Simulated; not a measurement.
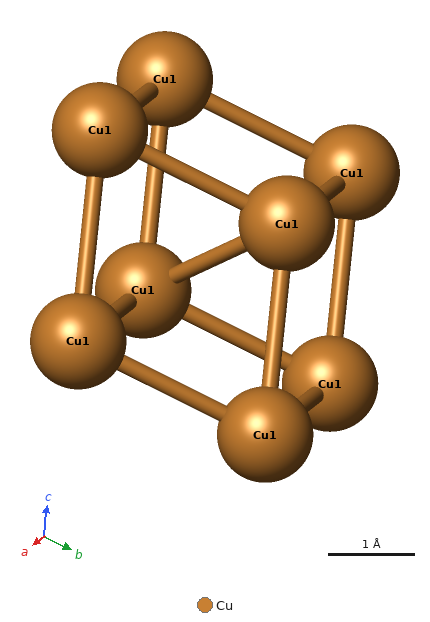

The input geometry of run A (ball-and-stick view of the reduced cell, seen slightly off an axis; atoms are numbered from 1 in the order of the input). An atom can appear more than once, as a periodic image. Near neighbours in the periodic cell (some may lie outside the picture): Cu has 8 Cu at 2.48 Å.

## Two runs on Cu

System: Cu (Im-3m, 1 atom in the cell).
Method of run A: DFT PBEsol, scalar-relativistic, plane waves, PAW, no spin polarisation.

The structure derives from an entry of the Crystallography Open Database. Text and figures count atoms from 1; the logs count them from 0 in places.

### Input file, run A
```yaml
crystal:
  lattice:
    - [0.0, 2.0289522891, 1.4344692684]
    - [2.0289522891, 0.0, 1.4344692684]
    - [2.0289522891, 2.0289522891, 0.0]
  atoms:
    - { symbol: Cu, position: [0.0, 0.0, 0.0] }
basis:
  ecutwfc: 420
kpoints:
  mp_grid: { grid: [24, 24, 24] }
hamiltonian:
  xc: pbesol
scf:
  occupations: { method: gaussian, width: 0.15 }
output:
  forces: true
  stress: true
  eigenvalues: true
```

Command:
```bash
dft run input.yaml --threads 1 --pin off --max-ram 2560MiB --backend cpu --events-out ev --progress --plain --runs-dir out
```

Hardware: 1 thread of Arm Neoverse V1, 24 GiB of memory available, shared host.

### Output, shortened to warnings, some set-up lines, iterations and results (run A)
```
Basis set: ecut = 420 eV, 225 PW (Γ), exchange–correlation on 36×36×40 points (8 copies of the dense FFT grid, shifted against one another)
Symmetry: 16 space group operations
k-points: 1063 of 13824
Initial density: superposition of atomic densities (neutral atoms: chi_scale 0, normalization atom), corrected by the library's trained network
[...]
SCF iter   1: F=—  HF=-6588.733323 eV  |F-HF|=—  |Δ(HF+E_count)|=         —  Δρ=2.18e-2  dr2=2.95e-2  ethr=1.77e-3  ⟨swp⟩=5.0  Hψ=72916  notcnv=0
SCF iter   2: F=—  HF=-6588.726607 eV  |F-HF|=—  |Δ(HF+E_count)|=   6.72e-3  Δρ=8.84e-4  dr2=2.72e-5  ethr=1.55e-4  ⟨swp⟩=2.8  Hψ=31060  notcnv=0  defer=187
SCF iter   3: F=—  HF=-6588.726606 eV  |F-HF|=—  |Δ(HF+E_count)|=   1.74e-6  Δρ=1.05e-3  dr2=5.41e-5  ethr=1.43e-7  ⟨swp⟩=2.0  Hψ=24636  notcnv=0  defer=187
SCF iter   4: F=—  HF=-6588.726636 eV  |F-HF|=—  |Δ(HF+E_count)|=   3.03e-5  Δρ=1.02e-4  dr2=5.09e-7  ethr=1.43e-7  ⟨swp⟩=1.0  Hψ=14468  notcnv=0  defer=187
SCF iter   5: F=-6588.726636 eV  HF=-6588.726636 eV  |F-HF|=6.89e-10  |Δ(HF+E_count)|=   2.01e-7  Δρ=5.32e-6  dr2=1.59e-9  ethr=2.68e-9  ⟨swp⟩=2.0  Hψ=21174  notcnv=0  …
SCF iter   6: F=-6588.726636 eV  HF=-6588.726636 eV  |F-HF|=1.82e-12  |Δ(HF+E_count)|=  8.58e-10  Δρ=1.59e-7  dr2=9.46e-13  ethr=8.36e-12  ⟨swp⟩=2.6  Hψ=49611  notcnv=0
SCF 1 converged in 6 iterations: F = -6588.726636 eV  dr2 = 9.46e-13
SCF converged after 6 iterations
Free energy (F): -6588.726636 eV
Harris-Foulkes:  -6588.726636 eV  (|F-HF|=1.82e-12)
Internal energy: -6588.722061 eV  (E = F + TS)
E sigma→0 (E₀):  -6588.724348 eV
Entropy (-TS):   -0.004575 eV (-4.575 meV/atom)
Fermi energy:    16.578188 eV
--- Per-component energies (eV) ---
  E_band       = -361.267929
  E_kinetic    = 300.049822
  E_local      = -4049.122872  (includes V_loc(G=0)·N_el)
  E_nonlocal   = 391.677931
  E_hartree    = 1780.531114
  E_xc         = -88.964805
  E_vxc        = -115.307497  (∫ρ·V_xc dr)
  E_paw        = -1626.441266  (= ΣΔE_a)
  E_vpaw       = -449.627836  (= ΣTr[D̂ρ^β])
  E_aug_tail   = 0.000243  (compensation charges beyond the density's cutoff)
  E_ewald      = -3296.658430
  E_core_change = 0.206202  (= ΣΔE_core)
  E_smearing   = -0.004575  (= −TS)
  E_closure    = 0.000000  (closes the sum)
  Σ components = -6588.726636   (vs F -6588.726636, Δ=0.00e0)
--- Forces (eV/Å), atoms counted from 1 ---
  atom   1  Cu    -0.00000000     0.00000000    -0.00000000
  max |Σ_I F_I| component: 1.97e-31 eV/Å
--- Stress (GPa, compression-positive) ---
       -5.923556       0.000000       0.000000
        0.000000      -5.923556      -0.000000
        0.000000       0.000000      -5.924837
  P = ⅓ Tr σ = -5.9240 GPa (-59.240 kbar)
```

The input of run B differs as follows (lines with − go, lines with + come):
```diff
-    - [0.0, 2.0289522891, 1.4344692684]
-    - [2.0289522891, 0.0, 1.4344692684]
-    - [2.0289522891, 2.0289522891, 0.0]
+    - [0.0, 2.0866063294, 1.3562941141]
+    - [2.0866063294, 0.0, 1.3562941141]
+    - [2.0866063294, 2.0866063294, 0.0]
```

How does run B compare with run A?

With the same functional and potentials, run B lies 0.37 meV per atom lower. The pressure goes from −5.92 to −5.74 GPa. The number of SCF iterations is the same.

### Output, shortened to warnings, some set-up lines, iterations and results (run B)
```
Basis set: ecut = 420 eV, 225 PW (Γ), exchange–correlation on 36×36×40 points (8 copies of the dense FFT grid, shifted against one another)
Symmetry: 16 space group operations
k-points: 1063 of 13824
Initial density: superposition of atomic densities (neutral atoms: chi_scale 0, normalization atom), corrected by the library's trained network
[...]
SCF iter   1: F=—  HF=-6588.733584 eV  |F-HF|=—  |Δ(HF+E_count)|=         —  Δρ=2.17e-2  dr2=2.91e-2  ethr=1.77e-3  ⟨swp⟩=5.1  Hψ=73326  notcnv=0
SCF iter   2: F=—  HF=-6588.726975 eV  |F-HF|=—  |Δ(HF+E_count)|=   6.61e-3  Δρ=8.62e-4  dr2=2.53e-5  ethr=1.53e-4  ⟨swp⟩=2.8  Hψ=30717  notcnv=0  defer=160
SCF iter   3: F=—  HF=-6588.726977 eV  |F-HF|=—  |Δ(HF+E_count)|=   1.68e-6  Δρ=1.03e-3  dr2=5.17e-5  ethr=1.33e-7  ⟨swp⟩=2.0  Hψ=24646  notcnv=0  defer=160
SCF iter   4: F=—  HF=-6588.727007 eV  |F-HF|=—  |Δ(HF+E_count)|=   3.01e-5  Δρ=9.86e-5  dr2=4.78e-7  ethr=1.33e-7  ⟨swp⟩=1.0  Hψ=14476  notcnv=0  defer=160
SCF iter   5: F=-6588.727007 eV  HF=-6588.727007 eV  |F-HF|=4.07e-10  |Δ(HF+E_count)|=   2.92e-7  Δρ=4.96e-6  dr2=1.48e-9  ethr=2.52e-9  ⟨swp⟩=2.0  Hψ=21125  notcnv=0  …
SCF iter   6: F=-6588.727007 eV  HF=-6588.727007 eV  |F-HF|=3.64e-12  |Δ(HF+E_count)|=  7.15e-10  Δρ=2.05e-7  dr2=1.85e-12  ethr=7.81e-12  ⟨swp⟩=2.6  Hψ=49563  notcnv=0
SCF 1 converged in 6 iterations: F = -6588.727007 eV  dr2 = 1.85e-12
SCF converged after 6 iterations
Free energy (F): -6588.727007 eV
Harris-Foulkes:  -6588.727007 eV  (|F-HF|=3.64e-12)
Internal energy: -6588.722550 eV  (E = F + TS)
E sigma→0 (E₀):  -6588.724778 eV
Entropy (-TS):   -0.004457 eV (-4.457 meV/atom)
Fermi energy:    16.584481 eV
--- Per-component energies (eV) ---
  E_band       = -361.265310
  E_kinetic    = 300.074682
  E_local      = -4050.409948  (includes V_loc(G=0)·N_el)
  E_nonlocal   = 391.672681
  E_hartree    = 1781.168075
  E_xc         = -88.972654
  E_vxc        = -115.318057  (∫ρ·V_xc dr)
  E_paw        = -1626.437340  (= ΣΔE_a)
  E_vpaw       = -449.621174  (= ΣTr[D̂ρ^β])
  E_aug_tail   = 0.000263  (compensation charges beyond the density's cutoff)
  E_ewald      = -3296.024512
  E_core_change = 0.206202  (= ΣΔE_core)
  E_smearing   = -0.004457  (= −TS)
  E_closure    = 0.000000  (closes the sum)
  Σ components = -6588.727007   (vs F -6588.727007, Δ=0.00e0)
--- Forces (eV/Å), atoms counted from 1 ---
  atom   1  Cu    -0.00000000     0.00000000     0.00000000
  max |Σ_I F_I| component: 4.93e-32 eV/Å
--- Stress (GPa, compression-positive) ---
       -5.837057       0.000000       0.000000
        0.000000      -5.837057      -0.000000
        0.000000       0.000000      -5.536199
  P = ⅓ Tr σ = -5.7368 GPa (-57.368 kbar)
```

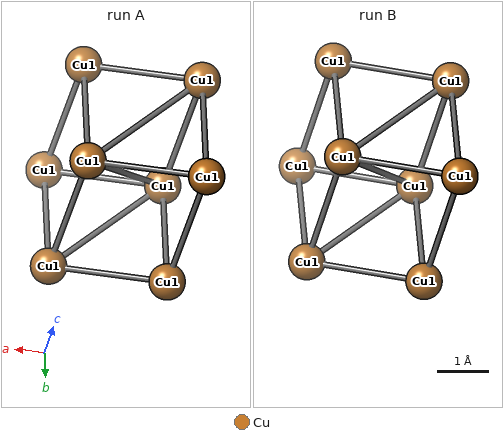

The two input geometries at one scale (ball-and-stick view of the reduced cell, seen at an oblique angle). The atoms keep their places relative to the cell (all moves are under 0.005 Å). The drawn cell changes at constant volume: a = b = c 2.485 → 2.489 Å (+0.2 %), α 109.5° → 107.3°, β 109.5° → 107.3°, γ 109.5° → 114.0°. Among the contacts that change: Cu1–Cu1 2.869 → 2.713 Å.

### The two runs side by side

```csv
quantity,run A,run B
outcome,converged,converged
free energy per atom (eV),−6588.7266,−6588.7270
"energy per atom, smearing taken to zero (eV)",−6588.7243,−6588.7248
gap on the mesh (eV),0.00,0.00
pressure (GPa),−5.92,−5.74
largest force (eV/Å),0.000,0.000
SCF iterations,6,6
irreducible k-points,1063,1063
plane waves at Γ,225,225
wall time (shared host),11 s,11 s
```

For run A: The cell is under a tension of 5.9 GPa at this level, so it is not at its volume of zero pressure. For run B: The cell is under a tension of 5.7 GPa at this level, so it is not at its volume of zero pressure.
